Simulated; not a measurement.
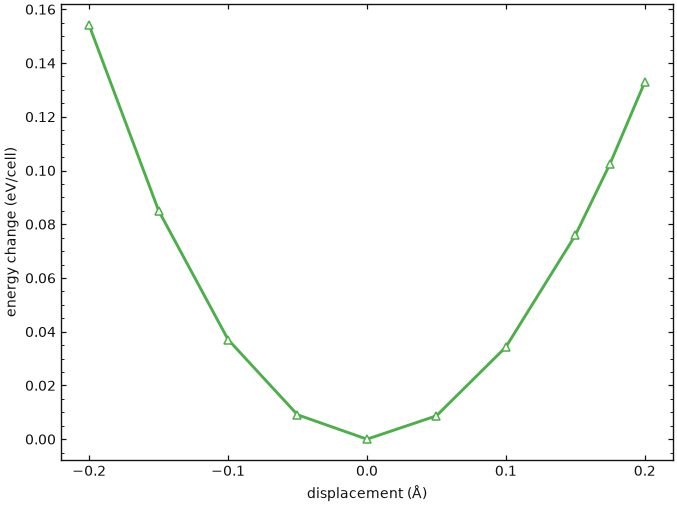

The picture above shows the energy change against displacement for BaTiO₃, space group R3m (No. 160).

Structure:
```xyz
5
Lattice="2.8401 1.6397 2.3314 -2.8401 1.6397 2.3314 0.0000 -3.2794 2.3314" Properties=species:S:1:pos:R:3 pbc="T T T"
Ba    0.0000    0.0000    0.0195
Ti    0.0000    0.0000    3.6108
O     0.0000   -1.6082    4.5688
O    -1.3928    0.8041    4.5688
O     1.3928    0.8041    4.5688
```

Computed with an electronic-structure code: one atom of a crystal moved along a line, all else fixed, by plane-wave density functional theory with PAW datasets, free energies less that of the undisturbed cell, pressure positive in compression; scalar-relativistic. Level: r2SCAN, no spin polarisation.

```tsv
setting	value
wave cutoff	500 eV
k mesh	6×6×6
occupations	Gaussian
smearing width	0.05 eV
k shift	(0, 0, 0) (mesh steps)
start	relaxed
moved atom	3
direction	(0, 0, 1) (Cartesian unit vector)
```

From this curve and the settings, what does the calculation give for the force along the direction (sum over moved atoms), pressure and gap on the k mesh at the same points?

The force along the direction (sum over moved atoms) falls from 1.60 eV/Å at displacement −0.200 Å to −1.29 eV/Å at 0.200 Å, and changes sign near 0.000 Å. The pressure falls from 2.987 GPa at displacement −0.200 Å to −0.952 GPa at 0.200 Å, and changes sign near 0.000 Å. The gap on the k mesh stays open and runs from 3.031 eV at displacement −0.200 Å to 2.371 eV at 0.200 Å.

| displacement (Å) | force along the direction (sum over moved atoms) (eV/Å) | pressure (GPa) | gap on the k mesh (eV) |
| --- | --- | --- | --- |
| −0.200 | 1.60 | 2.987 | 3.031 |
| −0.150 | 1.17 | 2.063 | 3.001 |
| −0.100 | 0.76 | 1.254 | 2.971 |
| −0.050 | 0.37 | 0.563 | 2.938 |
| 0.000 | 0.00 | −0.005 | 2.868 |
| 0.050 | −0.35 | −0.442 | 2.740 |
| 0.100 | −0.67 | −0.748 | 2.598 |
| 0.150 | −0.99 | −0.918 | 2.471 |
| 0.175 | −1.14 | −0.952 | 2.417 |
| 0.200 | −1.29 | −0.952 | 2.371 |

Cost: 10 of the runs behind this (r2SCAN single point; inputs of 5 atoms) took 5.6 to 14 s of wall time each (median 12 s), on one thread of Intel Xeon 6975P-C (Granite Rapids). Launch command: `dft run input.yaml --threads 1 --pin off --max-ram 2560MiB --backend cpu --events-out ev --progress --plain --runs-dir out`. The hosts were shared, and the program was a development build.
